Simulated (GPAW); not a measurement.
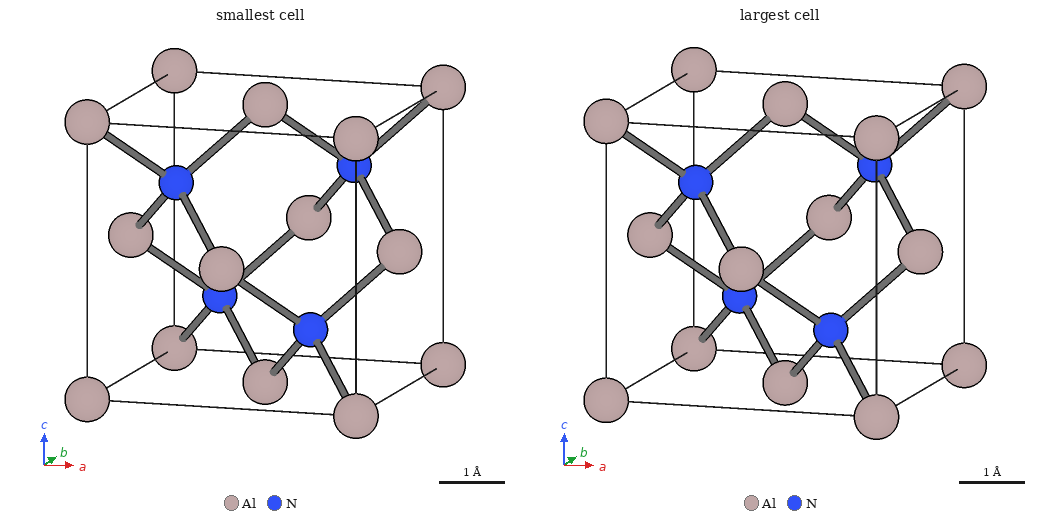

AlN, zinc blende type, space group F-43m (No. 216), relaxed (cell and atoms, zero pressure) with four choices of dispersion term on top of PBEsol; the smallest and the largest of the relaxed conventional cells are drawn to one scale (sticks follow a distance rule). The start was a structure listed in the Materials Project. Other forms of this composition are known.

Alike in all runs: GPAW 26.7.0; functional PBEsol; potentials PAW data sets generated in the run's folder for this functional; cutoff 800 eV; k mesh 10 × 10 × 10 on the run's cell of 2 atoms; occupations fermi-dirac, width 0.05 eV; no spin polarisation; no spin-orbit coupling.

| level | volume (Å³/atom) | a (Å) | gap (eV) |
| --- | --- | --- | --- |
| D3 | 10.42 | 4.368 | 3.18 |
| D3(BJ)-ATM | 10.38 | 4.363 | 3.18 |
| none | 10.53 | 4.383 | 3.18 |
| D3(BJ) | ? | ? | ? |

Question: What does D3(BJ) give?

Answer: Volume 10.35 Å³/atom; a 4.359 Å; gap 3.18 eV. That is the smallest volume of all.

Question: Order the levels by the relaxed volume, smallest first.

Answer: D3(BJ) (10.35 Å³/atom), D3(BJ)-ATM (10.38 Å³/atom), D3 (10.42 Å³/atom), none (10.53 Å³/atom). Rows within a few tenths of a per cent can't be told apart.

Gaps are the least found among the computed k-points, which can miss the band edges.

Caveat: the grids may change between steps; semilocal functionals give gaps below the measured ones.

Cost: 4 timed runs behind this (inputs of 2 atoms) took 14 to 33 s of wall time each, on one thread of Arm Neoverse V2. For example: PBEsol+D3 cell relaxation, 14 s; PBEsol+D3(BJ) cell relaxation, 31 s; PBEsol cell relaxation, 32 s. Each time covers all that its run computed. The hosts were shared with other jobs, which can slow a run.
